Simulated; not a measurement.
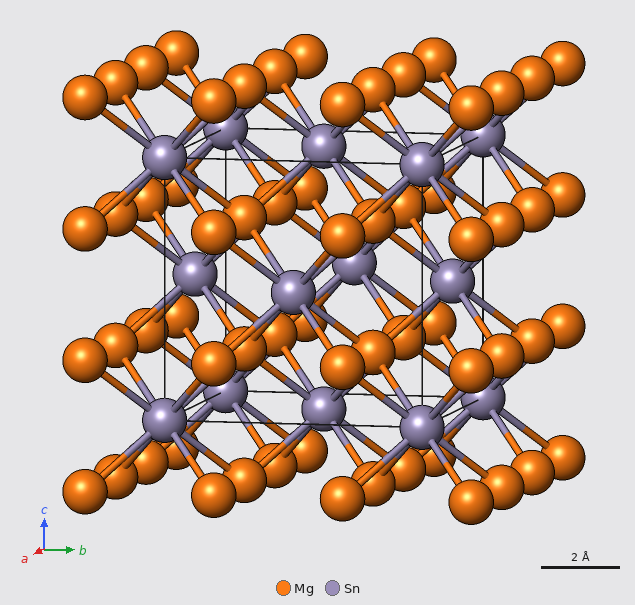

Ball-and-stick drawing of the structure, looking slightly off an axis. The frame is the conventional unit cell; atoms at its boundary are shown with their periodic copies. Outside the box, the atoms bonded to those within are drawn.

Mg₂Sn, antifluorite, space group Fm-3m (No. 225), a = 6.817 Å, b = 6.817 Å, c = 6.817 Å, α = 90.00°, β = 90.00°, γ = 90.00°. The structure comes from a structure as deposited in the Crystallography Open Database. Earlier steps of the study may have refined or changed the cell and positions. An electronic-structure calculation with the program was run on it.

This one geometry was computed with an electronic-structure code (DFT, plane waves, PAW) at four levels of theory: PBE, r2SCAN, PBE with spin-orbit coupling and LDA.

Which level gives the highest pressure at this volume, and what does that say about its equilibrium volume?

Highest: PBE (0.0 GPa) and PBE with spin-orbit coupling (0.0 GPa), which points to the largest equilibrium volume. Lowest, with the smallest volume: LDA (-2.8 GPa). Levels within 0.5 GPa of each other can't be told apart.

How does the band gap change with the level of theory?

PBE: a metal; PBE with spin-orbit coupling: a metal; LDA: a metal; r2SCAN: a gap of 0.15 eV, indirect.

Collect the results in a table.

| level | cutoff (eV) | k-mesh of the run's cell | gap (eV) | pressure (GPa) |
| --- | --- | --- | --- | --- |
| PBE | 420 | 12×12×12 | metal | 0.0 |
| r2SCAN | 500 | 12×12×12 | 0.15 | -1.1 |
| PBE with spin-orbit coupling | 420 | 12×12×12 | metal | 0.0 |
| LDA | 420 | 12×12×12 | metal | -2.8 |

Gaps are taken on the k-mesh, the band path or extra points of each run.

Wall-clock times with 3 atoms in the input: LDA single point, 32 s; PBE single point, 33 s; r2SCAN single point, 43 s; PBE single point with spin-orbit coupling, 44 s. They ran on one thread of Intel Xeon Platinum 8488C (Sapphire Rapids). Launch command: `dft run input.yaml --threads 1 --pin off --max-ram 2560MiB --backend cpu --events-out ev --progress --plain --runs-dir out`. The times give a sense of scale, and aren't a controlled comparison. The hosts were shared, and the program was a development build.
